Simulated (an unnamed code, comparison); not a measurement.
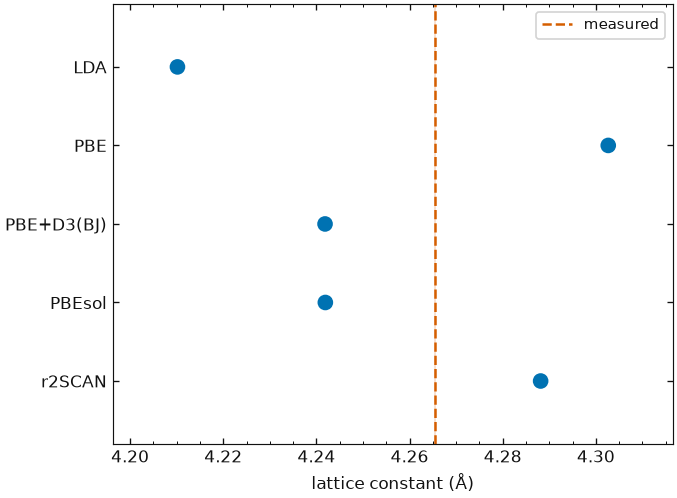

Plotted: lattice constant a (I4_1md, standard setting) by several levels of theory beside the measured value for LaPtGe, space group I4_1md (No. 109).

Calculation (unnamed code): density functional and related methods for the ideal system with static nuclei, beside a published experiment.

```
                setting  value
measurement temperature  300 K
```

The measurement: powder XRD, Rietveld refinement; arc-melted polycrystal, trace Pt3Ge impurity.

Settings: LDA: 420 eV, k mesh 12×12×12, own relaxed cell; PBE: 420 eV, k mesh 12×12×12, own relaxed cell; PBE+D3(BJ): 420 eV, k mesh 12×12×12, own relaxed cell; PBEsol: 420 eV, k mesh 12×12×12, own relaxed cell; r2SCAN: 500 eV, k mesh 12×12×12, own relaxed cell.

What is the measured value?

The measured value is 4.2655 ± 0.0002 Å.

Which level comes nearest, and how far is each from the measurement?

About equally near: r2SCAN; PBEsol; PBE+D3(BJ). From nearest to farthest: r2SCAN 4.288 (+0.5 %); PBEsol 4.242 (−0.6 %); PBE+D3(BJ) 4.242 (−0.6 %); PBE 4.303 (+0.9 %); LDA 4.210 (−1.3 %) (values in Å).

Caveats: about the measurement: small Pt3Ge impurity peak in the pattern; room-temperature value; about the measurement and the calculation: same lattice constant of the same tetragonal phase; measured at 300 K, computed with static nuclei; runs made as convergence tests (coarser mesh, lower cutoff, thinner slab) are left out here.

Notes kept with the whole set of runs made for this paper; some concern runs or levels that aren't shown here:
- Warning in the output of PBE, cutoff lowered to 240 eV probe on 6×6×6, PBE, cutoff lowered to 240 eV relax on 12×12×12: Warning: basis.ecutwfc = 240 eV is below the records' recommended 420 eV, and the density's cutoff is lower with it unless basis.ecutrho_ratio is high enough to keep the records' density cutoff: compare with a run at a higher cutoff
- Cells, moduli and phonons were computed without spin-orbit coupling.
- The levels marked 'coarse k mesh' or 'cutoff lowered' are unconverged on purpose, to show what the saving costs.
- The runs used are flagged as follows: more bands were taken in during the run (PBE, coarse k mesh tightm on 6×6×6); the cutoff lies below the one recommended for the datasets (PBE, cutoff lowered to 240 eV probe on 6×6×6, PBE, cutoff lowered to 240 eV relax on 12×12×12).
- The levels differ in their occupations: smearing of 0.15 eV for PBE, coarse k mesh; smearing of 0.1 eV for PBE, cutoff lowered to 240 eV, LDA, PBE, PBE+D3(BJ), PBEsol, r2SCAN.

The computed values:

```
    source  lattice constant (Å)
       LDA                 4.210
       PBE                 4.303
PBE+D3(BJ)                 4.242
    PBEsol                 4.242
    r2SCAN                 4.288
  measured                 4.266
```

Wall time of the runs with 6 atoms in the input, where recorded: PBE single point (3 runs), 11 to 32 s each on 1 to 4 threads; r2SCAN single point, 15 s on 4 threads; PBE cell relaxation (4 runs), 78 s to 29 min each on 1 to 4 threads; r2SCAN cell relaxation, 6.6 min on 4 threads; PBEsol cell relaxation, 9.6 min on 4 threads; PBE+D3(BJ) cell relaxation, 11 min on 4 threads; LDA cell relaxation, 13 min on 4 threads. They ran on various AMD EPYC, Arm Neoverse and Intel Xeon processors. Launch command of the longest: `dft run input.yaml --threads 1 --pin off --max-ram 2560MiB --backend cpu --events-out ev --progress --plain --runs-dir out`. Each time covers all that its run computed. The hosts were shared with other jobs. The unnamed code was a development build.
